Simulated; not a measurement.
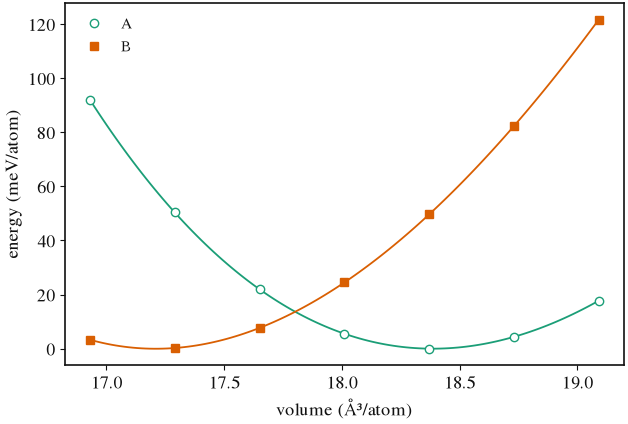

The figure compares two calculations of the energy against volume, each curve from its own zero. The first is for Ta, space group Im-3m (No. 229).

The cell holds 1 atom.

Method: plane-wave DFT, no spin polarisation; energies at scaled volumes of the given cell, shape and fractions fixed, counted from the fit's minimum, third-order Birch-Murnaghan fit. Level: PBE0.

- k mesh: 6×6×6
- occupations: Fermi–Dirac
- smearing width: 0.05 eV
- potentials: built-in PAW
- wave cutoff: 420 eV
- density cutoff: 1680 eV

In the second, the level changes from PBE0 to LDA. The second calculation uses k mesh 11×11×11.

Question: Which of A and B is the second calculation, and what did the change do?

Answer: B. The equilibrium volume falls from 18.39 to 17.21 Å³/atom (−6.4 %) and the bulk modulus hardly changes (224 and 228 GPa).

For PBE0, limits of the calculation: coarse k mesh.

V0 and the bulk modulus come from third-order Birch–Murnaghan fits.

Run times: 16 timed runs behind this took 0.44 to 95 s of wall time each (median 7.5 s), on 2 threads of AMD EPYC 7R13 (Zen 3) or Arm Neoverse V2, plus one NVIDIA H100 GPU for 7 of the runs. The hosts were shared, so the times are rough. The program was a development build.
